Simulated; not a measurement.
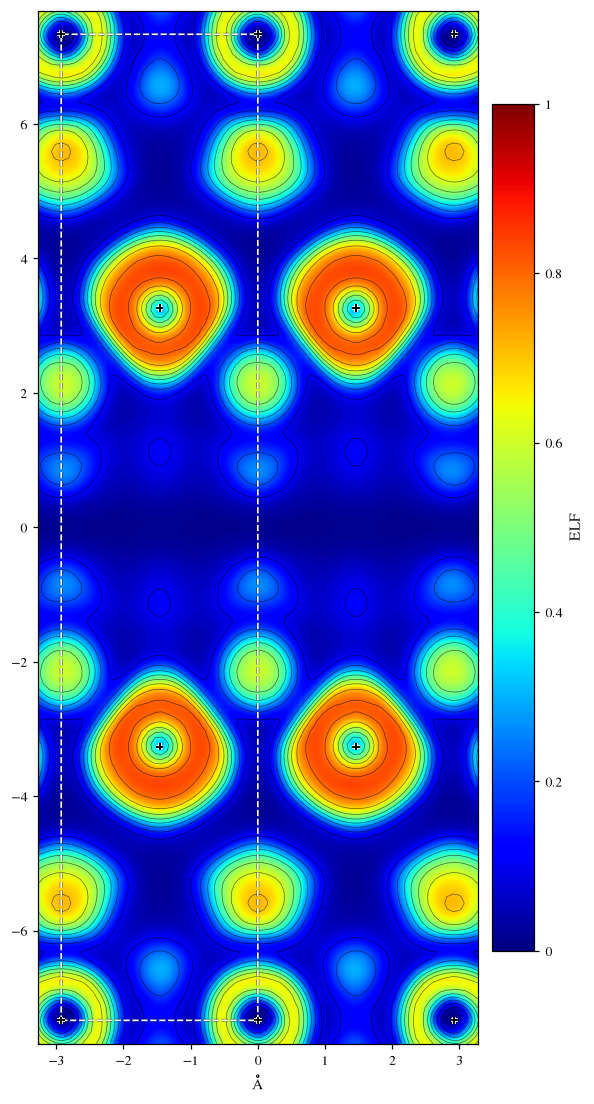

The electron localisation function on a plane through atoms (crosses mark nuclei in the plane).

The calculation used an electronic-structure code, Kohn-Sham DFT of a periodic cell, LDA, built-in PAW.

Candidates:
A. SiGe, a = 3.98 Å, b = 3.98 Å, c = 6.58 Å, α = 90.00°, β = 90.00°, γ = 120.00°. Space group P6₃mc; a cell that goes back to a database of computed crystals (as listed there, or changed since), not necessarily the ambient phase; computed pressure about −6 GPa in this cell.
B. TiO₂, a = 14.03 Å, b = 2.93 Å, c = 4.64 Å, α = 90.00°, β = 91.32°, γ = 90.00°. Space group C2/m; a cell that goes back to a database of computed crystals (as listed there, or changed since), not necessarily the ambient phase.

Which system is this?

Candidate B: TiO₂ on the (101̄) plane of the conventional cell, which holds Ti and O. Ti–Ti (2.93 Å): the ELF is about 0.10 at the midpoint (no shared electron pair shows on this line).

Time and hardware: of two timed runs behind this (inputs of 4 to 9 atoms), the shorter took 4.3 s of wall time and the longer 14 min, on 1 to 4 threads of Intel Xeon at 2.3 GHz or Intel Xeon at 2.5 GHz (Skylake/Cascade Lake). The hosts were shared, so the times are rough. The program was a development build.
